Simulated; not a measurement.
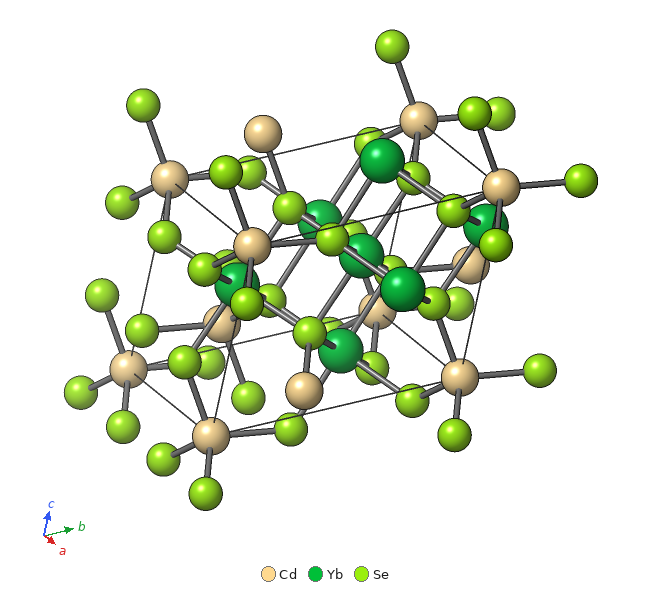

The crystal in a ball-and-stick representation, seen slightly off an axis. The simulation cell is outlined; an atom on or near a face, edge or corner is repeated at each equivalent position. Atoms of adjacent cells appear where they bond to atoms in the box.

```
CELL_PARAMETERS angstrom
0.00000 5.84860 5.84860
5.84860 0.00000 5.84860
5.84860 5.84860 0.00000
ATOMIC_POSITIONS crystal
Cd 0.00000 0.00000 0.00000
Cd 0.25000 0.25000 0.25000
Yb 0.62500 0.62500 0.62500
Yb 0.12500 0.62500 0.62500
Yb 0.62500 0.62500 0.12500
Yb 0.62500 0.12500 0.62500
Se 0.37800 0.37800 0.37800
Se 0.38400 0.87200 0.87200
Se 0.37800 0.37800 0.86600
Se 0.87200 0.38400 0.87200
Se 0.86600 0.37800 0.37800
Se 0.87200 0.87200 0.87200
Se 0.37800 0.86600 0.37800
Se 0.87200 0.87200 0.38400
```

The numbers come from DFT, PAW plane waves, r2SCAN, using a 500 eV plane-wave basis, k-mesh 4×4×4, Fermi-Dirac smearing of 0.1 eV, no spin polarisation (a spin-restricted run, not always the ground state).

**What are the atomic charges by Bader's partition?**

Yb +1.71 e; Cd +0.88 e; Se -1.08 e.

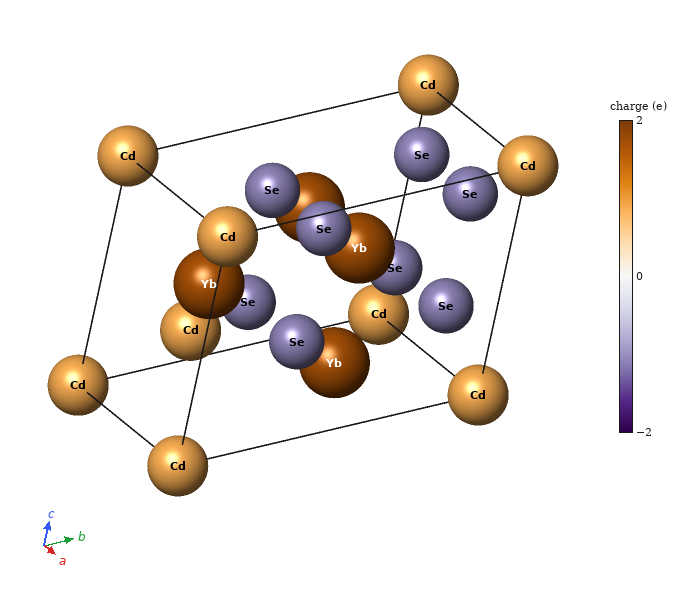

The atoms coloured by those charges.

The geometry is that of a structure as deposited in the Crystallography Open Database, scaled to 104.5 % of the listed volume, without relaxation. It went into a calculation with the program.

The run behind this (14 atoms in its input) took 4.3 min (wall time) on one thread (processor not recorded). The program was a development build.
